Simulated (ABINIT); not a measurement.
System: BePd.

Input

```
# Pseudopotentials
pp_dirpath "./"
pseudos "Pd.GGA_PBE-JTH.xml, Be.GGA_PBE-JTH.xml"

# Structure
acell 2.813 2.813 2.813 Angstrom
rprim
     1.0000000000     0.0000000000     0.0000000000
     0.0000000000     1.0000000000     0.0000000000
     0.0000000000     0.0000000000     1.0000000000
ntypat 2
znucl 46 4
natom 2
typat 1 2
xred
     0.5000090000     0.5037460000     0.5108270000
     0.0196320000     0.0103280000     0.0015570000
chkprim 0
chksymtnons 0
tolsym 1.0e-6

# Plane-wave basis
ecut 598.650497 eV
pawecutdg 44.0

# k points
kptopt 1
ngkpt 9 9 9
nshiftk 1
shiftk 0.0 0.0 0.0

# Exchange and correlation
ixc 11

# Bands and occupations
nband 15
occopt 3
tsmear 0.00183747

# SCF cycle
nstep 100
tolvrs 1.0e-9

# Output
iomode 3
prtwf 0
prteig 0
prtebands 0
enunit 2
prtden 1
prtvha 1
prtvclmb 1
prtpot 1
```

Command:

```sh
abinit run.abi > log 2>&1
```

Below, planes, directions and counts refer to the standardised cell (a = 3.98 Å, b = 3.98 Å, c = 2.81 Å, α = 90.00°, β = 90.00°, γ = 90.00°).

Space group P1; computed pressure about 3 GPa in this cell.

The calculation used Kohn-Sham DFT of a periodic cell, PBE, JTH PAW PBE v2.0 (ABINIT 10.8.3).

> Predict the valence pseudo-density between the atoms.

Be–Pd (2.40 Å): the density is about 0.46 e/Å³ at the midpoint.
Be–Pd (2.41 Å): ρ is about 0.45 e/Å³ halfway.
Be–Pd (2.47 Å): the density is about 0.38 e/Å³ at the midpoint.

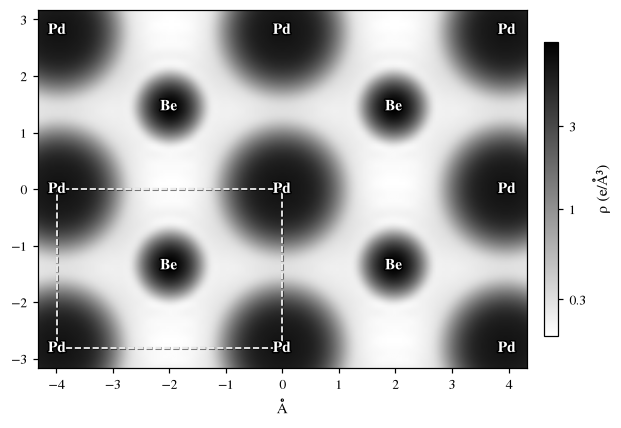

Computed valence pseudo-density on the (100) plane of the standardised cell. 

Core electrons are frozen (PAW), and the valence fields are smoothed inside the atomic spheres.

The PBE single point behind this (2 atoms in its input) needed 2.9 min of wall time on one thread of Arm Neoverse V1. The host was shared with other jobs.
